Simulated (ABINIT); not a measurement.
Optical-spectrum calculation of Ag (part 2 of 2)

The same run, continued: Ag (P6₃/mmc, 2 atoms in the cell); Kohn-Sham DFT of a periodic cell, PBEsol, PseudoDojo NC SR PBEsol v0.4.1 standard, no spin polarisation (ABINIT 10.8.3); cutoff 1006.82 eV, 16×16×10 k-mesh, methfessel-paxton of 0.136 eV. The structure derives from an entry of the Crystallography Open Database.

Output, continued
```
 cartesian forces (eV/Angstrom) at end:
    1     -0.00000000000000    -0.00000000000000    -0.00000000000000
    2      0.00000000000000     0.00000000000000    -0.00000000000000
 frms,max,avg= 6.6685424E-27 1.0002814E-26   0.000E+00  0.000E+00  0.000E+00 e/A
 length scales=  5.536897545200  5.536897545200  9.051788137000 bohr
              =  2.929999998037  2.929999998037  4.789999996773 angstroms
 Fermi (or HOMO) energy (hartree) =   0.36920   Average Vxc (hartree)=  -0.46510
 Eigenvalues (hartree) for nkpt= 150  k points:
 kpt#   1, nband= 23, wtk=  0.00078, kpt=  0.0000  0.0000  0.0500 (reduced coord)
  -3.00427   -3.00376   -1.66527   -1.66088   -1.66088   -1.66027   -1.66012   -1.66012
   0.09199    0.14328    0.19860    0.20207    0.20207    0.21029    0.21029    0.22315
   0.22315    0.25751    0.25751    0.34955    0.49687    0.94069    1.00879
      occupation numbers for kpt#   1
   2.00000    2.00000    2.00000    2.00000    2.00000    2.00000    2.00000    2.00000
   2.00000    2.00000    2.00000    2.00000    2.00000    2.00000    2.00000    2.00000
   2.00000    2.00000    2.00000    2.00000    0.00000    0.00000    0.00000
 prteigrs : prtvol=0 or 1, do not print more k-points.

--- !EnergyTerms
iteration_state     : {dtset: 1, }
comment             : Components of total free energy in Hartree
kinetic             :  1.05734650757610E+02
hartree             :  7.26825688565822E+01
xc                  : -4.59829916369978E+01
Ewald energy        : -2.11287475385500E+02
psp_core            :  8.74268732123582E+00
local_psp           : -2.35569675898448E+02
non_local_psp       : -4.11305041682533E+00
internal            : -3.09793286402343E+02
'-kT*entropy'       : -9.81502708856431E-07
total_energy        : -3.09793287383846E+02
total_energy_eV     : -8.42990479941403E+03
band_energy         : -2.72251389289302E+01
...

 Cartesian components of stress tensor (hartree/bohr^3)
  sigma(1 1)=  2.75023904E-04  sigma(3 2)=  0.00000000E+00
  sigma(2 2)=  2.75023903E-04  sigma(3 1)=  0.00000000E+00
  sigma(3 3)=  2.88765567E-04  sigma(2 1)=  0.00000000E+00

-Cartesian components of stress tensor (GPa)         [Pressure= -8.2262E+00 GPa]
- sigma(1 1)=  8.09148261E+00  sigma(3 2)=  0.00000000E+00
- sigma(2 2)=  8.09148257E+00  sigma(3 1)=  0.00000000E+00
- sigma(3 3)=  8.49577630E+00  sigma(2 1)=  0.00000000E+00

================================================================================
== DATASET  2 ==================================================================

--- !DatasetInfo
iteration_state: {dtset: 2, }
dimensions: {natom: 2, nkpt: 150, mband: 35, nsppol: 1, nspinor: 1, nspden: 1, mpw: 2608, }
cutoff_energies: {ecut:  37.0, pawecutdg:  -1.0, }
electrons: {nelect:   3.80000000E+01, charge:   0.00000000E+00, occopt:   6.00000000E+00, tsmear:   4.99790782E-03, }
meta: {optdriver: 0, ionmov: 0, optcell: 0, iscf: -3, paral_kgb: 0, }
...

 mkfilename : getden/=0, take file _DEN from output of DATASET   1.

 Real(R)+Recip(G) space primitive vectors, cartesian coordinates (Bohr,Bohr^-1):
 R(1)=  5.5368975  0.0000000  0.0000000  G(1)=  0.1806066  0.1042732  0.0000000
 R(2)= -2.7684488  4.7950939  0.0000000  G(2)=  0.0000000  0.2085465  0.0000000
 R(3)=  0.0000000  0.0000000  9.0517881  G(3)=  0.0000000  0.0000000  0.1104754
 Unit cell volume ucvol=  2.4032447E+02 bohr^3
 Angles (23,13,12)=  9.00000000E+01  9.00000000E+01  1.20000000E+02 degrees

 getcut: wavevector=  0.0000  0.0000  0.0000  ngfft=  32  32  50
         ecut(hartree)=     37.000   => boxcut(ratio)=   2.01730
--------------------------------------------------------------------------------

================================================================================

--- !BeginCycle
iteration_state: {dtset: 2, }
solver: {iscf: -3, nstep: 120, nline: 4, wfoptalg: 0, }
tolerances: {tolwfr: 1.00E-12, }
...

     iter   Etot(hartree)      deltaE(h)  residm     vres2
 Non-SCF case, kpt    1 (  0.00000  0.00000  0.05000), residuals and eigenvalues=
  2.95E-13  2.38E-13  3.09E-13  2.04E-13  4.41E-13  7.26E-13  3.08E-13  3.09E-13
  4.63E-13  1.02E-13  1.16E-13  2.51E-13  1.35E-13  4.00E-13  3.73E-13  2.54E-13
  5.00E-13  3.84E-13  8.99E-13  2.65E-13  4.76E-13  3.05E-13  2.27E-13  7.57E-13
  2.17E-13  7.40E-13  3.19E-13  2.69E-13  4.95E-13  6.60E-13  4.97E-13  3.61E-09
  3.09E-06  3.54E-07  1.65E-05
 -3.0043E+00 -3.0038E+00 -1.6653E+00 -1.6609E+00 -1.6609E+00 -1.6603E+00
 -1.6601E+00 -1.6601E+00  9.1991E-02  1.4328E-01  1.9860E-01  2.0207E-01
  2.0207E-01  2.1029E-01  2.1029E-01  2.2315E-01  2.2315E-01  2.5751E-01
  2.5751E-01  3.4955E-01  4.9687E-01  9.4069E-01  1.0088E+00  1.0189E+00
  1.0211E+00  1.0211E+00  1.1027E+00  1.1027E+00  1.1719E+00  1.1719E+00
  1.2129E+00  1.2405E+00  1.2975E+00  1.2977E+00  1.2977E+00
 prteigrs : prtvol=0 or 1, do not print more k-points.

--- !ResultsGS
iteration_state: {dtset: 2, }
comment   : Summary of ground state results
lattice_vectors:
- [  5.5368975,   0.0000000,   0.0000000, ]
- [ -2.7684488,   4.7950939,   0.0000000, ]
- [  0.0000000,   0.0000000,   9.0517881, ]
lattice_lengths: [   5.53690,    5.53690,    9.05179, ]
lattice_angles: [ 90.000,  90.000, 120.000, ] # degrees, (23, 13, 12)
lattice_volume:   2.4032447E+02
convergence: {deltae:  0.000E+00, res2:  0.000E+00, residm:  9.990E-13, diffor:  0.000E+00, }
etotal    :  -3.09793287E+02
entropy   :   0.00000000E+00
fermie    :   3.69204215E-01
cartesian_stress_tensor: null
pressure_GPa: null
xred      :
- [  6.6667E-01,   3.3333E-01,   7.5000E-01, Ag]
- [  3.3333E-01,   6.6667E-01,   2.5000E-01, Ag]
cartesian_forces: null
force_length_stats: {min: null, max: null, mean: null, }
...

 Integrated electronic density in atomic spheres:
 ------------------------------------------------
 Atom  Sphere_radius  Integrated_density
    1        2.00000         16.30253114
    2        2.00000         16.30253114
================================================================================

 ----iterations are completed or convergence reached----

 Mean square residual over all n,k,spin=   36.182E-14; max=  99.899E-14
 reduced coordinates (array xred) for    2 atoms
       0.666666666667      0.333333333333      0.750000000000
       0.333333333333      0.666666666667      0.250000000000

 cartesian coordinates (angstrom) at end:
    1      1.46499999901843     0.84581814381129     3.59249999757970
    2     -0.00000000000000     1.69163628762258     1.19749999919323
 length scales=  5.536897545200  5.536897545200  9.051788137000 bohr
              =  2.929999998037  2.929999998037  4.789999996773 angstroms
 Eigenvalues (hartree) for nkpt= 150  k points:
 kpt#   1, nband= 35, wtk=  0.00078, kpt=  0.0000  0.0000  0.0500 (reduced coord)
  -3.00427   -3.00376   -1.66527   -1.66088   -1.66088   -1.66027   -1.66012   -1.66012
   0.09199    0.14328    0.19860    0.20207    0.20207    0.21029    0.21029    0.22315
   0.22315    0.25751    0.25751    0.34955    0.49687    0.94069    1.00879    1.01886
   1.02110    1.02110    1.10272    1.10272    1.17191    1.17191    1.21290    1.24045
   1.29747    1.29771    1.29772
      occupation numbers for kpt#   1
   2.00000    2.00000    2.00000    2.00000    2.00000    2.00000    2.00000    2.00000
   2.00000    2.00000    2.00000    2.00000    2.00000    2.00000    2.00000    2.00000
   2.00000    2.00000    2.00000    2.00000    0.00000    0.00000    0.00000    0.00000
   0.00000    0.00000    0.00000    0.00000    0.00000    0.00000    0.00000    0.00000
   0.00000    0.00000    0.00000
 prteigrs : prtvol=0 or 1, do not print more k-points.

--- !EnergyTerms
iteration_state     : {dtset: 2, }
comment             : Components of total free energy in Hartree
kinetic             :  1.05734650856471E+02
hartree             :  7.26825688565822E+01
xc                  : -4.59829916369978E+01
Ewald energy        : -2.11287475385500E+02
psp_core            :  8.74268732123582E+00
local_psp           : -2.35569675898448E+02
non_local_psp       : -4.11305039853772E+00
internal            : -3.09793286285195E+02
'-kT*entropy'       : -9.81502069829888E-07
total_energy        : -3.09793287266697E+02
...

--- !EnergyTermsDC
iteration_state     : {dtset: 2, }
comment             : '"Double-counting" decomposition of free energy'
band_energy         : -2.72251390976441E+01
Ewald energy        : -2.11287475385500E+02
psp_core            :  8.74268732123582E+00
xc_dc               : -8.00233592404264E+01
internal            : -3.09793286402335E+02
'-kT*entropy'       : -9.81502069829888E-07
total_energy_dc     : -3.09793287383837E+02
...

================================================================================
== DATASET  3 ==================================================================

--- !DatasetInfo
iteration_state: {dtset: 3, }
dimensions: {natom: 2, nkpt: 150, mband: 31, nsppol: 1, nspinor: 1, nspden: 1, mpw: 2608, }
cutoff_energies: {ecut:  37.0, pawecutdg:  -1.0, }
electrons: {nelect:   3.80000000E+01, charge:   0.00000000E+00, occopt:   6.00000000E+00, tsmear:   4.99790782E-03, }
meta: {optdriver: 8, wfk_task: 7, }
...

 mkfilename : getwfk/=0, take file _WFK from output of DATASET   2.

--------------------------------------------------------------------------------

 Computation of velocity matrix elements (DDK)

 Parameters extracted from the Abinit header:
    ecut:     37.0
    nkpt:    2560
    mband:   35
    nsppol:  1
    nspinor: 1
    useylm:  0
    inclvkb: 2
    bmin: 1, bmax: 35
    Computing diagonal and off-diagonal matrix elements
    Between band index bmin: 1, bmax: 35

== END DATASET(S) ==============================================================
================================================================================

 -outvars: echo values of variables after computation  --------
            acell      5.5368975452E+00  5.5368975452E+00  9.0517881370E+00 Bohr
           etotal1    -3.0979328738E+02
           etotal2    -3.0979328738E+02
           etotal3     0.0000000000E+00
            fcart1    -1.9452375278E-28 -1.1230834103E-28 -0.0000000000E+00
                       1.9452375278E-28  1.1230834103E-28 -0.0000000000E+00
            fcart3     0.0000000000E+00  0.0000000000E+00  0.0000000000E+00
                       0.0000000000E+00  0.0000000000E+00  0.0000000000E+00
            rprim      1.0000000000E+00  0.0000000000E+00  0.0000000000E+00
                      -5.0000000000E-01  8.6602540380E-01  0.0000000000E+00
                       0.0000000000E+00  0.0000000000E+00  1.0000000000E+00
           strten1     2.7502390386E-04  2.7502390254E-04  2.8876556707E-04
                       0.0000000000E+00  0.0000000000E+00  0.0000000000E+00
           strten3     0.0000000000E+00  0.0000000000E+00  0.0000000000E+00
                       0.0000000000E+00  0.0000000000E+00  0.0000000000E+00
           xangst      1.4649999990E+00  8.4581814381E-01  3.5924999976E+00
                      -2.1686356400E-16  1.6916362876E+00  1.1974999992E+00
             xred      6.6666666667E-01  3.3333333333E-01  7.5000000000E-01
                       3.3333333333E-01  6.6666666667E-01  2.5000000000E-01
 Calculation completed.
```

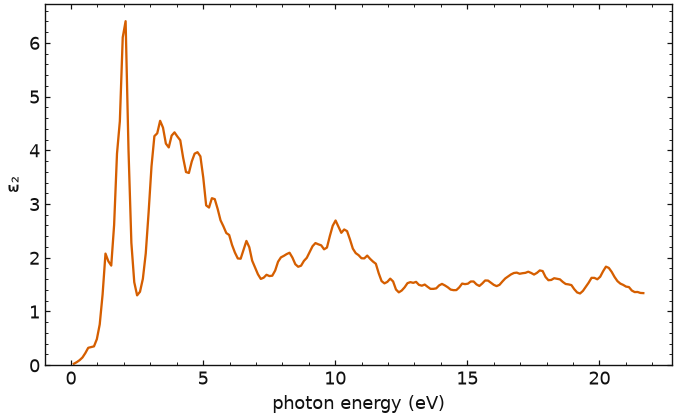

Figure 1. Imaginary part of the dielectric function (first component that the program prints). The highest peak, 6.4, lies at 2.07 eV.

The run was set up as follows.

The input
```
# Datasets
ndtset 3

# Pseudopotentials
pp_dirpath "./"
pseudos "Ag.upf"

# Structure
acell 5.5368975452 5.5368975452 9.051788137
rprim
     1.0000000000     0.0000000000     0.0000000000
    -0.5000000000     0.8660254038     0.0000000000
     0.0000000000     0.0000000000     1.0000000000
ntypat 1
znucl 47
natom 2
typat 1 1
xred
            2/3            1/3            3/4
            1/3            2/3            1/4

# Plane-wave basis
ecut 1006.821291 eV

# k points
ngkpt 16 16 10
nshiftk 1
shiftk 0.0 0.0 0.5
istwfk *1

# Exchange and correlation
ixc -116133

# Bands and occupations
occopt 6
tsmear 0.136 eV

# SCF cycle
nstep 80

# Output
iomode 3
prteig 0
prtebands 0

# Dataset 1: ground state
nband1 23
tolvrs1 1.0e-12
prtden1 1
prtwf1 0
kptopt1 1

# Dataset 2: empty bands at fixed density
iscf2 -3
getden2 1
nband2 35
nbdbuf2 4
tolwfr2 1.0e-12
nstep2 120
prtden2 0
kptopt2 1

# Dataset 3: wave functions and velocity matrix elements in the full zone
optdriver3 8
wfk_task3 "wfk_optics_fullbz"
getwfk3 2
nband3 31
kptopt3 1
prtevk3 1
inclvkb3 2
```

File optic.abi
```
&FILES
 ddkfile_1 = 'runo_DS3_1_EVK.nc',
 ddkfile_2 = 'runo_DS3_2_EVK.nc',
 ddkfile_3 = 'runo_DS3_3_EVK.nc',
 wfkfile = 'runo_DS3_WFK.nc'
/
&PARAMETERS
 broadening = 0.005512,
 domega = 0.002,
 maxomega = 0.8,
 scissor = 0.000000,
 tolerance = 0.002
/
&COMPUTATIONS
 num_lin_comp = 2,
 lin_comp = 11,33,
 num_nonlin_comp = 0
/
```

Launch command:
```bash
mpirun --bind-to none -np 4 abinit run.abi > log 2>&1
optic optic.abi > optic.log 2>&1
```

Results in brief

| quantity | value |
| --- | --- |
| outcome | converged |
| space group (tolerance 0.01 Å) | P6₃/mmc (194) |
| electrons treated | 38 |
| free energy | −8429.9048 eV |
| Fermi energy | 10.047 eV |
| pressure | −8.23 GPa |
| largest force (length of the vector) | under 0.001 eV/Å |
| hardware | 4 threads of Intel Xeon @ 2.50GHz (Skylake/Cascade Lake), 64 GiB of memory available, shared host |
| wall time | 3.7 min (CPU time 14 min) |
| peak memory | 6.1 GiB |

Further notes kept with the run: Slow version without MPI-IO support. Processors send data to master. Points of doubt noted for this run: no intraband term. The cell is under a tension of 8.2 GPa at this level, so it is not at its volume of zero pressure.
